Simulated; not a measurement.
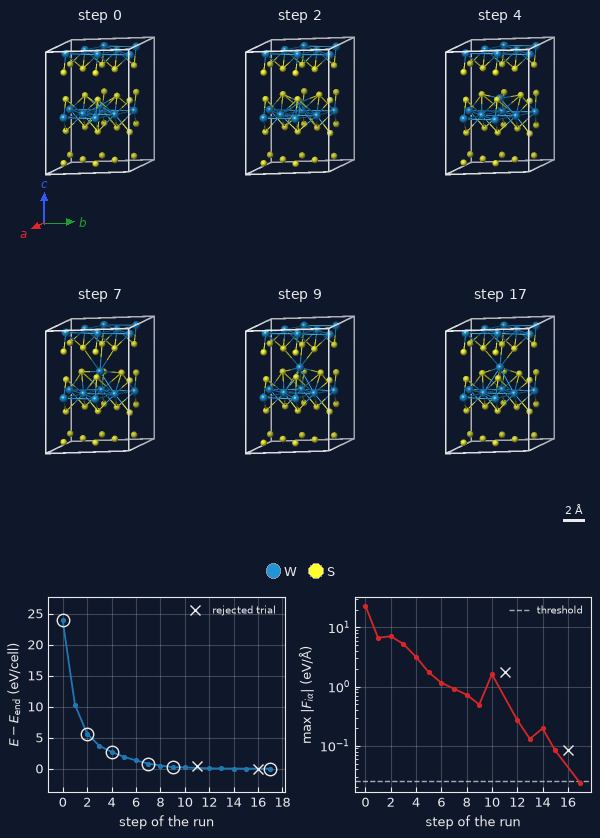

Frames of a relaxation of a defect cell of composition W15S28, marked on the history of the run. The picture is a ball-and-stick view of the cell of the calculation (origin shifted), seen slightly off an axis.

Case: W interstitial, charge +0, atoms relaxed at the host's cell.

These are results of an electronic-structure code, DFT PBE+D3(BJ), scalar-relativistic, plane waves, PAW, not measurements. Set-up: plane-wave cutoff 420 eV; k-point mesh 2 × 2 × 2; occupations gaussian; smearing width 0.01 eV; no spin polarisation; atoms relaxed in a fixed cell; force threshold 0.025 eV/Å; at most 45 steps.

Q: What happens along the run?

A: The energy falls by 23.887 eV per cell of the calculation in 15 accepted moves (17 points after the start). The largest force component goes from 23 to 0.023 eV/Å. The line search rejected the trial steps at points 11, 16 of the run, counted from 0. The largest move is that of a W atom, 1.73 Å along +c. Largest moves by element: W 1.73 Å, S 0.30 Å. The lattice vectors keep their values. Near-neighbour distances that change, for instance: S–W 4.211 → 2.685 Å, S–W 2.914 → 4.431 Å, W–W 1.951 → 3.006 Å, S–W 2.407 → 2.626 Å. New near contacts form: S–W (4.21 → 2.68 Å). Among the angles between lasting bonds that change: W–W–S 175.4° → 105.8°, W–W–W 107.9° → 60.6°, W–S–W 113.5° → 151.0°. From step 0 to 2: a W atom moves most (0.34 Å), energy −18.257 eV per cell of the calculation. From step 2 to 4: a W atom moves most (0.39 Å), energy −2.944 eV per cell of the calculation. From step 4 to 7: a W atom moves most (0.58 Å), energy −1.863 eV per cell of the calculation. From step 7 to 9: a W atom moves most (0.39 Å), energy −0.596 eV per cell of the calculation. From step 9 to 17: S atoms move most (0.23 Å), energy −0.227 eV per cell of the calculation.

```csv
step,"E − E(0), meV/atom","largest force component, eV/Å",note
0,0.00,23.3453,
1,-315.55,6.6755,
2,-424.58,7.0959,
3,-469.85,5.2619,
4,-493.04,3.1877,
5,-510.96,1.7483,
6,-524.82,1.1616,
7,-536.36,0.9212,
8,-543.97,0.7288,
9,-550.21,0.4981,
10,-551.01,1.6209,
11,-543.81,1.7492,rejected
12,-554.46,0.2728,
13,-554.95,0.1308,
14,-555.26,0.1965,
15,-555.44,0.0833,
16,-555.35,0.0852,rejected
17,-555.50,0.0231,
```

Limits of the set-up: the periodic images lie only 8.3 Å apart, so the values are limited by the cell's size.

A run of the PBE+D3(BJ) relaxation behind this (43 atoms in its input) took 10 min of wall time on 4 threads of Arm Neoverse N1, with a peak memory of 3.2 GiB. Command: `dft run input.yaml --threads 4 --pin off --max-ram 6144MiB --backend cpu --events-out ev --progress --plain --runs-dir out`. The machine was shared, and the program was a development build.
